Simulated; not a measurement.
Run report: TiAl3, single-point calculation

TiAl3 (I4mm, 4 atoms in the cell), computed with DFT r2SCAN, scalar-relativistic, plane waves, PAW, no spin polarisation.

The structure derives from a Materials Project entry. It belongs to a series of runs on one base structure; here: atom 2 (Al) moved -0.100 A along Cartesian [0 0 1]. Figures and captions count atoms from 1; the log counts them from 0 in places.

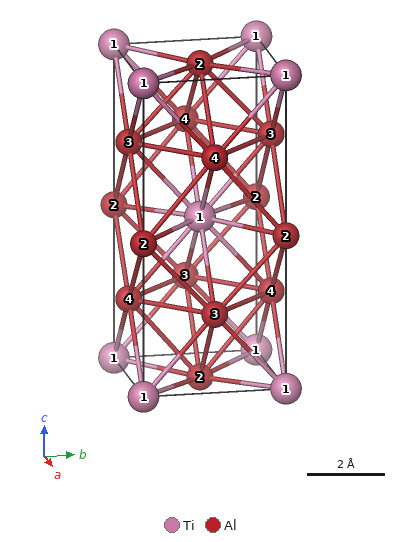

*The structure (ball-and-stick view of the cell 2 times as large as that of the calculation, set on its symmetry axes, seen slightly off an axis; atoms are numbered from 1 in the order of the input). An atom can appear more than once, as a periodic image.*

Near neighbours in the periodic cell (some may lie outside the picture): Ti has 12 Al at 2.71 to 2.87 Å; Al has 8 Al at 2.70 to 2.95 Å and 4 Ti at 2.71 to 2.87 Å.

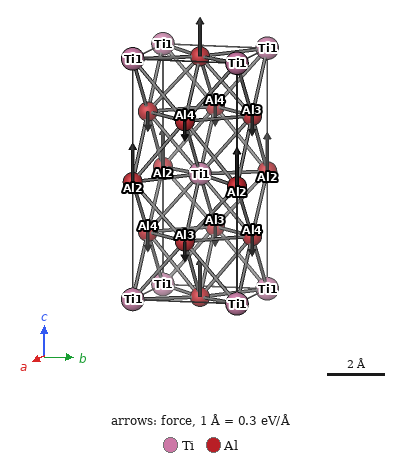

*Forces on the atoms as black arrows (ball-and-stick view of the cell 2 times as large as that of the calculation, set on its symmetry axes, seen slightly off an axis; atoms are numbered from 1 in the order of the input); the smallest are left out.*

The largest act on Al2 (0.43 eV/Å); Al3, Al4 (0.22 eV/Å). The geometry is not a stationary point of this energy.

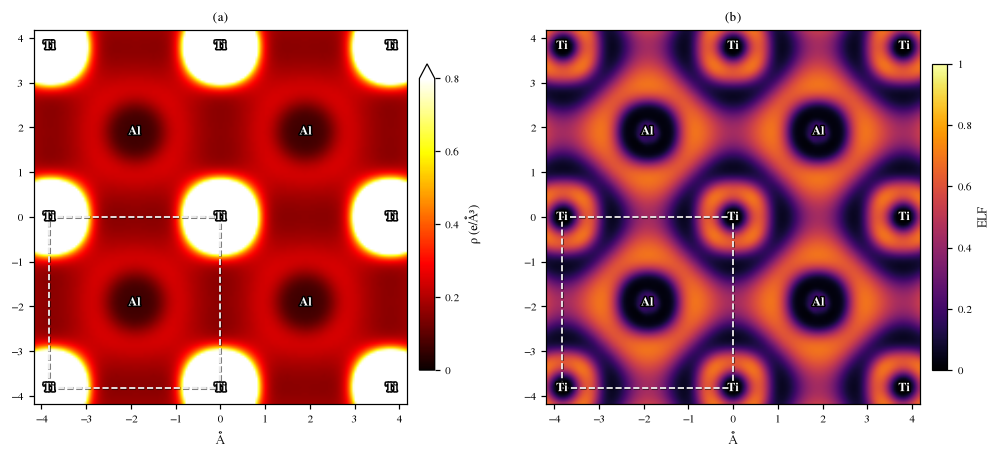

*(a) valence charge density (pseudo); (b) electron localisation function on the (001) plane of the conventional cell.*

Ti–Al (2.71 Å): ρ at the midpoint is about 0.23 e/Å³; the ELF is about 0.35 at the midpoint, as expected for nearly free electrons, as in a simple metal. Away from the nuclei the density in this plane falls to 0.15 e/Å³ at its lowest. The strong features right at Ti lie inside the PAW spheres (semicore, d or f shells) and say nothing about bonding. The fields are those of the smooth PAW valence density.

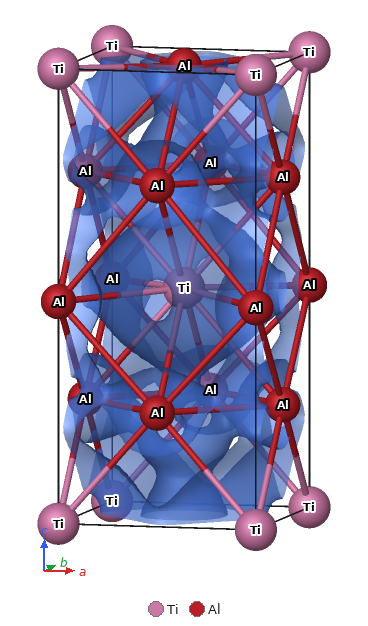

*Isosurface of the electron localisation function at 0.5 (blue), seen slightly off an axis. Core shells and regions of very low density are left out. Sticks mark near contacts. The outline is the cell set on symmetry axes.*

The ELF exceeds this value in one network that runs through the whole crystal, counted in one cell of 8 atoms.  Values along some short contacts: Al–Al (2.70 Å): the ELF peaks at about 0.70 between the atoms. Ti–Al (2.71 Å): the ELF is about 0.35 at the midpoint (nearly free electrons, as in a simple metal).

The input and output of the run follow.

Input file:
```yaml
crystal:
  lattice:
    - [-1.9120003552, 1.9120003552, 4.281915038]
    - [1.9120003552, -1.9120003552, 4.281915038]
    - [1.9120003552, 1.9120003552, -4.281915038]
  atoms:
    - { symbol: Ti, position: [0.0, 0.0, 0.0] }
    - { symbol: Al, position: [0.4883229818, 0.4883229818, 0.0] }
    - { symbol: Al, position: [0.75, 0.25, 0.5] }
    - { symbol: Al, position: [0.25, 0.75, 0.5] }
basis:
  ecutwfc: 500
kpoints:
  mp_grid: { grid: [18, 18, 18] }
hamiltonian:
  xc: r2scan
scf:
  occupations: { method: gaussian, width: 0.15 }
output:
  forces: true
  stress: true
  eigenvalues: true
  write_density: true
  write_potential: true
  elf: true
  volumetric_format: npy
```

Launched with:
```bash
dft run input.yaml --threads 1 --pin off --max-ram 2560MiB --backend cpu --events-out ev --progress --plain --runs-dir out
```

The program's output:
```
Engine: dft, x86_64-unknown-linux-gnu
Pseudopotentials: kind: paw
Pseudopotential: Ti, paw, valence charge 12, recommended cutoff 500 eV (meta_gga), Ti.paw
Pseudopotential: Al, paw, valence charge 3, recommended cutoff 500 eV (meta_gga), Al.paw
Functional definition: r2SCAN
  parameter k0 = 0.174
  parameter k1 = 0.065
  parameter a1 = 4.9479
  exchange = r2scan_x(k0 = k0, k1 = k1, a1 = a1)
  correlation = r2scan_c
Crystal: 4 atoms, lattice volume = 62.614 Å³
Basis set: ecut = 500 eV, 1555 PW (Γ), exchange–correlation on 160×160×160 points (64 copies of the dense FFT grid, shifted against one another)
Bands: 15, of which v1, the nominal top of the filled ones, is band 11 counted from 1 (10 counted from 0)
Symmetry: 8 space group operations
Space group: I4mm (ITA 107), of the structure as read, at distance tolerance 4.0e-5 Å
k-points: 480 of 5832 (time reversal used)
Non-local potential: Ti, projectors of the file, l = 0: 3, l = 1: 2, l = 2: 3, l = 3: 1
Non-local potential: Al, projectors of the file, l = 0: 2, l = 1: 2, l = 2: 1
PAW form: soft (Blöchl's): semilocal exchange-correlation on the pseudo side does not see the compensation charge
PAW frozen core: Ti, regenerated for the run's functional (the file was generated under x = pbe(κ = 0.804, μ = 0.2195149727645171), c = pbe(β = 0.06672455060314922))
PAW frozen core: Al, regenerated for the run's functional (the file was generated under x = pbe(κ = 0.804, μ = 0.2195149727645171), c = pbe(β = 0.06672455060314922))
PAW one-centre angular grid: Ti, 590 points (default); XC on 160 Gauss nodes
PAW one-centre angular grid: Al, 302 points (default); XC on 160 Gauss nodes
Initial density: superposition of atomic densities (neutral atoms: chi_scale 0, normalization atom), corrected by the library's trained network
Initial wavefunctions: pseudopotential atomic-orbital guess
Functional: x = r2scan, c = r2scan; τ floored in thin density (d = 2e-4 eV/Å³)
SCF iter   1: F=—  HF=-4127.293499 eV  |F-HF|=—  |Δ(HF+E_count)|=         —  Δρ=1.25e-2  dr2=1.29e-1  dr2_τ=2.78e-2  ethr=1.77e-3  ⟨swp⟩=5.3  Hψ=41227  notcnv=0
preconditioner: auto → Kerker (q_TF=auto, 2.274 Å⁻¹)  [metal: Δε(μ)=0.003 eV  Ē_g=6.021 eV  σ=0.150 eV  W_gap=0.01  n_scr=10 (ndim 8)  ℏωp=16.9 eV  f_vac=0.000  D(μ)=1.53/eV (n_scr^D=10)]
SCF iter   2: F=—  HF=-4127.333015 eV  |F-HF|=—  |Δ(HF+E_count)|=   3.95e-2  Δρ=4.89e-3  dr2=1.83e-2  dr2_τ=3.40e-3  ethr=6.15e-4  ⟨swp⟩=2.6  Hψ=17830  notcnv=0  defer=36
SCF iter   3: F=—  HF=-4127.331979 eV  |F-HF|=—  |Δ(HF+E_count)|=   1.04e-3  Δρ=2.37e-3  dr2=3.30e-3  dr2_τ=7.66e-5  ethr=8.71e-5  ⟨swp⟩=2.0  Hψ=10207  notcnv=0  defer=36
SCF iter   4: F=—  HF=-4127.331925 eV  |F-HF|=—  |Δ(HF+E_count)|=   5.43e-5  Δρ=2.40e-4  dr2=3.26e-5  dr2_τ=2.81e-6  ethr=1.57e-5  ⟨swp⟩=2.7  Hψ=11744  notcnv=0  defer=36
SCF iter   5: F=—  HF=-4127.331958 eV  |F-HF|=—  |Δ(HF+E_count)|=   3.34e-5  Δρ=1.00e-4  dr2=7.54e-6  dr2_τ=3.64e-7  ethr=1.55e-7  ⟨swp⟩=2.0  Hψ=10329  notcnv=0  defer=36
SCF iter   6: F=—  HF=-4127.331957 eV  |F-HF|=—  |Δ(HF+E_count)|=   1.47e-6  Δρ=2.59e-5  dr2=6.30e-7  dr2_τ=1.83e-8  ethr=3.59e-8  ⟨swp⟩=2.0  Hψ=10107  notcnv=0  defer=36
SCF iter   7: F=-4127.331957 eV  HF=-4127.331957 eV  |F-HF|=2.88e-9  |Δ(HF+E_count)|=   5.67e-8  Δρ=4.35e-6  dr2=1.49e-8  dr2_τ=4.89e-10  ethr=4.76e-10  ⟨swp⟩=8.4  Hψ=46686  notcnv=0
SCF 1 converged in 7 iterations: F = -4127.331957 eV  dr2 = 1.49e-8
  greatest PAW one-centre occupation: 1.001 electrons in one spin orbital (limit 2), on the Ti atom at site 0 (counted from 0), in its partial waves of l = 1
SCF converged after 7 iterations
Free energy (F): -4127.331957 eV
Harris-Foulkes:  -4127.331957 eV  (|F-HF|=2.88e-9)
Internal energy: -4127.313867 eV  (E = F + TS)
E sigma→0 (E₀):  -4127.322912 eV
Entropy (-TS):   -0.018089 eV (-4.522 meV/atom)
Fermi energy:    9.699595 eV
--- Per-component energies (eV) ---
  E_band       = -166.166623
  E_kinetic    = 345.103188
  E_local      = -1183.940335  (includes V_loc(G=0)·N_el)
  E_nonlocal   = 37.690668
  E_hartree    = 521.164445
  E_xc         = -204.762487
  E_vxc        = -228.360186  (∫ρ·V_xc dr)
  E_paw        = -2477.182400  (= ΣΔE_a)
  E_vpaw       = -191.726081  (= ΣTr[D̂ρ^β])
  E_aug_tail   = 0.000094  (compensation charges beyond the density's cutoff)
  E_vtau       = 12.740942  (kinetic-family band-sum trace: ∫τ·v_τ [+ j·A + Jᵃ·Aᵃ] dr)
  E_ewald      = -1164.953258
  E_core_change = -0.433781  (= ΣΔE_core)
  E_smearing   = -0.018089  (= −TS)
  E_closure    = 0.000000  (closes the sum)
  Σ components = -4127.331957   (vs F -4127.331957, Δ=0.00e0)
--- Forces (eV/Å), atoms counted from 1 ---
  atom   1  Ti    -0.00000000     0.00000000     0.02012717
  atom   2  Al    -0.00000000     0.00000000     0.42575472
  atom   3  Al     0.00000000    -0.00000000    -0.22294467
  atom   4  Al    -0.00000000     0.00000000    -0.22294467
  max |Σ_I F_I| component: 7.45e-6 eV/Å
--- Stress (GPa, compression-positive) ---
        0.150604       0.000000      -0.000000
        0.000000       0.150604      -0.000000
       -0.000000       0.000000       0.115543
  P = ⅓ Tr σ = 0.1389 GPa (1.389 kbar)
--- Band table (eV; the first three rows and the last of 480) ---
  k-point 0: bands = ["-49.1420", "-24.3972", "-24.3972", "-24.3314", "-1.0594", "6.7252", "6.8191", "8.2367", "8.3591", "8.3591", "10.5660", "11.4751", "11.4751", "11.8650", "12.5621"]
  k-point 1: bands = ["-49.1419", "-24.3981", "-24.3980", "-24.3312", "-0.9911", "6.7654", "6.8005", "8.0897", "8.2171", "8.3364", "10.2318", "11.5657", "11.6072", "11.7901", "12.7391"]
  k-point 2: bands = ["-49.1416", "-24.4007", "-24.4002", "-24.3309", "-0.7873", "6.6716", "6.9516", "7.6374", "7.9659", "8.2848", "9.5492", "11.6824", "11.7792", "11.7926", "13.0103"]
  k-point 479: bands = ["-49.1419", "-24.3975", "-24.3975", "-24.3348", "0.6268", "1.6577", "7.6444", "8.6234", "8.6234", "9.4110", "10.4823", "10.4823", "10.6952", "12.9086", "14.9487"]
```

Summary:

```tsv
quantity	value
outcome	converged
space group (tolerance 0.01 Å)	I4mm (107)
electrons treated	21
free energy	−4127.3320 eV
Fermi energy	9.700 eV
gap on the k-point mesh	none (metallic)
pressure	0.14 GPa
largest force (length of the vector)	0.426 eV/Å
hardware	1 thread of Intel Xeon @ 2.70GHz, 189 GiB of memory available, shared host
wall time	94 s
peak memory	1.1 GiB
```
